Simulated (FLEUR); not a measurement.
**A series of single points on MgRh**

System: MgRh (Pm-3m, 2 atoms in the cell).
Method: Kohn-Sham DFT of a periodic cell, PBE, all-electron, no spin polarisation (FLEUR MaX-R8.1 (later development tree)).

The 7 runs differ only in the geometry, by an even scaling of the cell at fixed fractional positions. The structure derives from an entry of the Crystallography Open Database.

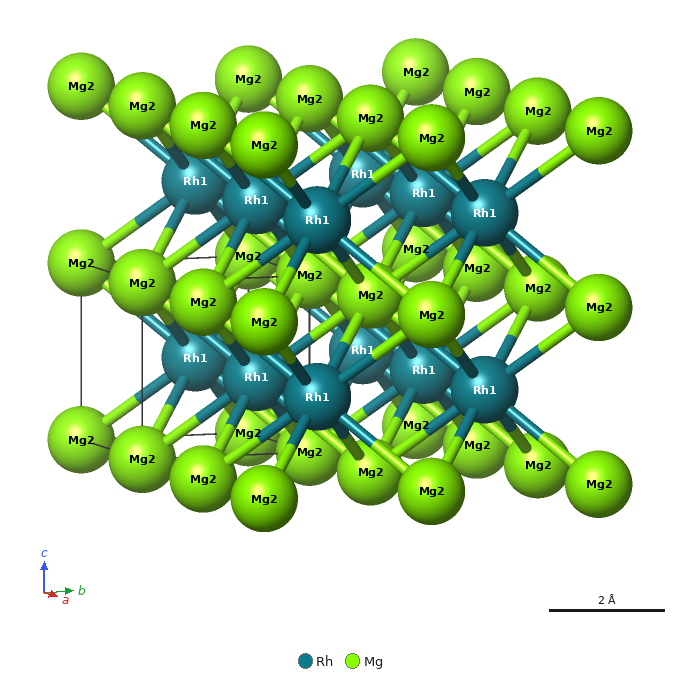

Figure 1. The structure of run 4 (ball-and-stick view of the cell of the calculation, repeated 3 × 2 × 2, seen slightly off an axis; atoms are numbered from 1 in the order of the input).

**Input of run 4**
```
<?xml version="1.0" encoding="UTF-8" standalone="no"?>
<fleurInput fleurInputVersion="0.39">
   <comment>
      MgRh                                                                                                
   </comment>
   <calculationSetup>
      <cutoffs Kmax="5.03" Gmax="15.6" GmaxXC="15.6" numbands="0"/>
      <scfLoop itmax="60" minDistance="0.00001" maxIterBroyd="15" imix="Anderson" alpha="0.05" precondParam="0.0" spinf="2.0" sdNocoIR="T"/>
      <coreElectrons ctail="T" frcor="F" kcrel="0" coretail_lmax="0"/>
      <xcFunctional name="pbe" relativisticCorrections="F"/>
      <magnetism jspins="1"/>
      <soc l_soc="F" theta="0.0" phi="0.0" spav="F"/>
      <expertModes spex="0" secvar="F"/>
      <geometryOptimization l_f="T" forcealpha="1.0" forcemix="BFGS" epsdisp="0.0005" epsforce="0.0002"/>
      <ldaU l_linMix="F" mixParam="0.05" spinf="1.0"/>
   </calculationSetup>
   <cell>
      <bzIntegration valenceElectrons="27.0" mode="hist" fermiSmearingEnergy="0.00183747">
         <kPointListSelection listName="default-1"/>
         <!-- k-points included here -->
         <xi:include xmlns:xi="http://www.w3.org/2001/XInclude" href="kpts.xml"> </xi:include>
      </bzIntegration>
      <!-- symmetry operations included here -->
      <xi:include xmlns:xi="http://www.w3.org/2001/XInclude" href="sym.xml"> </xi:include>
      <bulkLattice scale="1.0">
         <bravaisMatrix>
            <row-1>    5.8566392053603202     0.0000000000000000     0.0000000000000000</row-1>
            <row-2>    0.0000000000000000     5.8566392053603202     0.0000000000000000</row-2>
            <row-3>    0.0000000000000000     0.0000000000000000     5.8566392053603202</row-3>
         </bravaisMatrix>
      </bulkLattice>
   </cell>
   <atomSpecies>
      <species name="Rhodium (Rh)" element="Rh" atomicNumber="45">
         <mtSphere radius="2.6" gridPoints="879" logIncrement="0.015"/>
         <atomicCutoffs lmax="11" lnonsphr="8"/>
         <electronConfig flipSpins="F">
            <coreConfig>(1s1/2) (2s1/2) (2p1/2) (2p3/2) (3s1/2) (3p1/2) (3p3/2) (3d3/2) (3d5/2)</coreConfig>
            <valenceConfig>(4s1/2) (4p1/2) (4p3/2) (5s1/2) (4d3/2) (4d5/2)</valenceConfig>
            <stateOccupation state="(5s1/2)" spinUp="0.500000" spinDown="0.500000"/>
            <stateOccupation state="(4d3/2)" spinUp="1.600000" spinDown="1.600000"/>
            <stateOccupation state="(4d5/2)" spinUp="2.400000" spinDown="2.400000"/>
         </electronConfig>
         <energyParameters s="5" p="5" d="4" f="4"/>
         <lo type="SCLO" l="0" n="4" eDeriv="0"/>
         <lo type="SCLO" l="1" n="4" eDeriv="0"/>
         <lo type="SCLO" l="1" n="4" eDeriv="1"/>
         <lo type="SCLO" l="2" n="4" eDeriv="2"/>
         <lo type="SCLO" l="3" n="4" eDeriv="2"/>
      </species>
      <species name="Magnesium (Mg)" element="Mg" atomicNumber="12">
         <mtSphere radius="1.95" gridPoints="665" logIncrement="0.017"/>
         <atomicCutoffs lmax="8" lnonsphr="6"/>
         <electronConfig flipSpins="F">
            <coreConfig>(1s1/2)</coreConfig>
            <valenceConfig>(2s1/2) (2p1/2) (2p3/2) (3s1/2)</valenceConfig>
         </electronConfig>
         <energyParameters s="3" p="2" d="3" f="4"/>
         <lo type="SCLO" l="0" n="2" eDeriv="0"/>
         <lo type="HELO" l="1" n="3" eDeriv="0"/>
         <lo type="HELO" l="1" n="3" eDeriv="1"/>
         <lo type="SCLO" l="2" n="3" eDeriv="2"/>
         <lo type="SCLO" l="3" n="4" eDeriv="2"/>
      </species>
   </atomSpecies>
   <atomGroups>
      <atomGroup species="Rhodium (Rh)">
         <relPos label="                   1">1.000/2.000 1.000/2.000 1.000/2.000</relPos>
         <force calculate="T" relaxXYZ="TTT"/>
      </atomGroup>
      <atomGroup species="Magnesium (Mg)">
         <relPos label="                   2">.0000000000 .0000000000 .0000000000</relPos>
         <force calculate="T" relaxXYZ="TTT"/>
      </atomGroup>
   </atomGroups>
   <output dos="F" band="F" slice="F">
      <checks vchk="F" cdinf="F"/>
      <bandDOS minEnergy="-.5*Htr" maxEnergy="0.5*Htr" sigma="0.015" storeEVData="T"/>
      <vacuumDOS vacdos="F" integ="F" star="F" nstars="0" locx1="0.0" locy1="0.0" locx2="0.0" locy2="0.0" nstm="0" tworkf="0.0"/>
      <unfoldingBand unfoldBand="F" supercellX="1" supercellY="1" supercellZ="1"/>
      <plotting iplot="0" polar="F">
         <plot TwoD="T" vec1="  1.0  0.0  0.0" vec2="  0.0  1.0  0.0" vec3="  0.0  0.0  1.0" zero="  0.0  0.0  0.0" file="plot"/>
      </plotting>
      <chargeDensitySlicing numkpt="0" minEigenval="0.0" maxEigenval="0.0" nnne="0" pallst="F"/>
      <specialOutput eonly="F"/>
      <moessbauerParams electricFieldGradient="T" isomerShift="T" coreHyperfine="T" valenceHyperfine="T"/>
      <magneticCircularDichroism mcd="F" energyLo="-10.0" energyUp="0.0"/>
   </output>
  <!-- We include the file relax.xml here to enable relaxations (see documentation) -->
  <xi:include xmlns:xi="http://www.w3.org/2001/XInclude" href="relax.xml"> <xi:fallback/> </xi:include>
</fleurInput>
```

Command:
```bash
inpgen -f crystal.txt -profile fastHighL; fleur_MPI
```

Lattice vectors (Å) and fractional positions of run 4:
```
   3.099200    0.000000    0.000000
   0.000000    3.099200    0.000000
   0.000000    0.000000    3.099200
Rh  0.500000  0.500000  0.500000
Mg  0.000000  0.000000  0.000000
```

Run 5 has the same physical settings and fractional positions; its lattice vectors (Å) are:
```
   3.119725    0.000000    0.000000
   0.000000    3.119725    0.000000
   0.000000    0.000000    3.119725
```

**Results, with one run withheld**

| run | volume per atom (Å³) | free energy per atom, from the lowest run given (meV) |
| --- | --- | --- |
| 1 | 13.991 | 39.07 |
| 2 | 14.289 | 20.63 |
| 3 | 14.586 | 8.07 |
| 4 | 14.884 | 0.81 |
| 5 | 15.182 | ? |
| 6 | 15.479 | 0.00 |
| 7 | 15.777 | 5.54 |

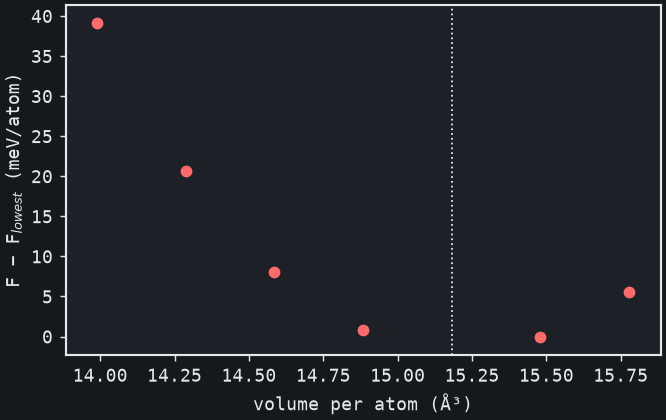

Figure 2. Free energy per atom of the runs given; the dotted line marks run 5.

Fit the runs given and predict run 5.

A cubic polynomial in V^(−2/3) (the Birch–Murnaghan form), fitted to the 6 runs given, misses them by at most 0.02 meV per atom. With x = V^(−2/3) − 0.16580 Å⁻², it reads F = 2.1044 + 2687.7 x + 4.7223e+05 x² + 7.2565e+05 x³ (meV per atom). At run 5 it gives −1.72 meV per atom, and the run itself gives −1.72. The fit has its minimum at 15.205 Å³ per atom, where V d²F/dV² gives 116 GPa: the bulk modulus at this level, since symmetry fixes the shape and the positions.

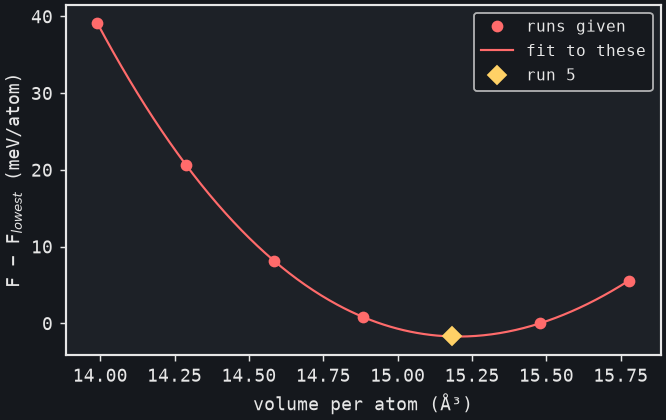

Figure 3. The fit and the withheld run.

**Output (run 5)**
```
Welcome to FLEUR        (www.flapw.de)
      MaX-Release 8.1          (www.max-centre.eu)

 ========== k-point set info ==========
 Selected k-point list: default-1
 k-point list type: mesh
 9 x 9 x 9
 Number of k points: 35

 ------------Calculation Setup---------------------------
 Number of MPI-tasks      :            1
 Number of PE/node        :            1
 Number of OMP-threads    :            1
 Most efficient MPI parallelization for:
           1           5           7          35
 Additional eigenvalue parallelization possible
 Number of basis functions:          531
 Approximate size of matrices (H+S) per k-point:         0.004 GB
 --------------------------------------------------------

 Iteration:     1   Distance:      10.93673627 me/bohr^3

 Iteration:     2   Distance:       9.37950583 me/bohr^3

 Iteration:     3   Distance:       5.00258472 me/bohr^3

 Iteration:     4   Distance:       2.41611830 me/bohr^3

 Iteration:     5   Distance:       0.97485105 me/bohr^3

 Iteration:     6   Distance:       0.28283478 me/bohr^3

 Iteration:     7   Distance:       0.19813949 me/bohr^3

 Iteration:     8   Distance:       0.08111259 me/bohr^3

 Iteration:     9   Distance:       0.04203301 me/bohr^3

 Iteration:    10   Distance:       0.01604859 me/bohr^3

 Iteration:    11   Distance:       0.00128612 me/bohr^3

 Iteration:    12   Distance:       0.00086283 me/bohr^3

 Iteration:    13   Distance:       0.00003372 me/bohr^3

 Iteration:    14   Distance:       0.00009023 me/bohr^3

 Iteration:    15   Distance:       0.00000262 me/bohr^3

 ********************************************************************
 Run finished successfully
 Stop message:
   all done
 ********************************************************************
```

Wall-clock times with 2 atoms in the input: PBE equation of state (6 runs), 42 to 50 s each; PBE single point, 69 s. They ran on one thread of Arm Neoverse V1. The times give a sense of scale, and aren't a controlled comparison. The hosts were shared, so the times are rough.
